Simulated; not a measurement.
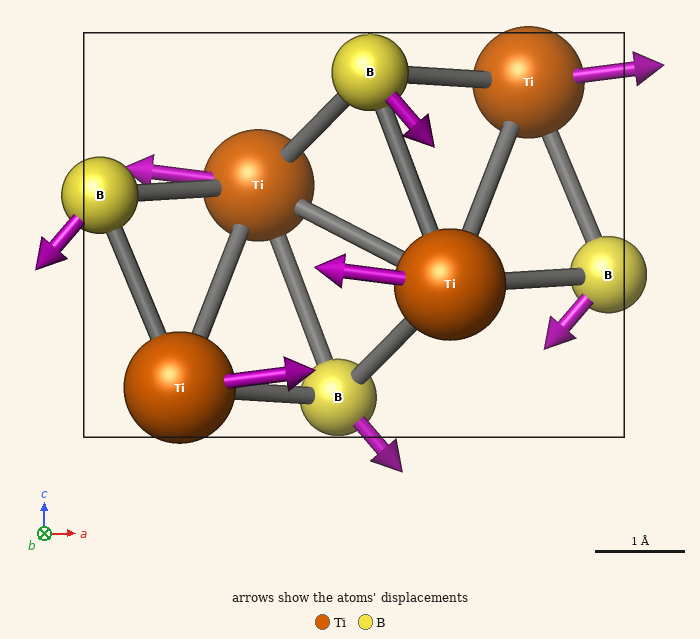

The lowest optical mode of solid TiB, space group Pnma (No. 62), at the zone centre. The purple arrows are the displacements of the atoms (eigenvector over the root of the mass), of arbitrary overall length and sign. The picture is a ball-and-stick view of the cell of the calculation, seen along the b axis.

These are results of DFT PBE, scalar-relativistic, plane waves, PAW, not measurements.

Input
```yaml
crystal:
  lattice:
    - [6.1125565726, 0.0, 0.0]
    - [0.0, 3.0542869829, 0.0]
    - [0.0, 0.0, 4.5725701509]
  atoms:
    - { symbol: Ti, position: [0.1773631508, 0.25, 0.1226008792] }
    - { symbol: Ti, position: [0.8226368492, 0.75, 0.8773991208] }
    - { symbol: Ti, position: [0.3226368492, 0.75, 0.6226008792] }
    - { symbol: Ti, position: [0.6773631508, 0.25, 0.3773991208] }
    - { symbol: B, position: [0.0295775414, 0.25, 0.5982248045] }
    - { symbol: B, position: [0.9704224586, 0.75, 0.4017751955] }
    - { symbol: B, position: [0.4704224586, 0.75, 0.0982248045] }
    - { symbol: B, position: [0.5295775414, 0.25, 0.9017751955] }
basis:
  ecutwfc: 420
kpoints:
  mp_grid: { grid: [6, 12, 8] }
hamiltonian:
  xc: pbe
scf:
  occupations: { method: fermi_dirac, width: 0.15 }
output:
  eigenvalues: true
phonons:
  method: dfpt
  eigenvectors: true
```

Launched with:
```bash
dft run input.yaml --threads 1 --pin off --max-ram 2560MiB --backend cpu --events-out ev --progress --plain --runs-dir out
```

The frequencies depend somewhat on the k-mesh and the smearing.

Is this crystal at a minimum with respect to the drawn distortion?

Answer. Yes: this softest mode has a real frequency, and so have all others here. That speaks for this wave vector alone: the rest of the zone isn't judged here. This is the B₁u mode at 242 cm⁻¹, the lowest optical level, infrared-active by symmetry. The kinetic energy is shared as Ti 89 %, B 11 %. In this calculation the crystal has no gap, so free carriers would screen its infrared response.

Time and hardware: the PBE phonon run behind this took 30 min of wall time on one thread of Intel Xeon at 2.5 GHz (Skylake/Cascade Lake), with a peak memory of 2 GiB. The host was shared with other jobs. The program was a development build.
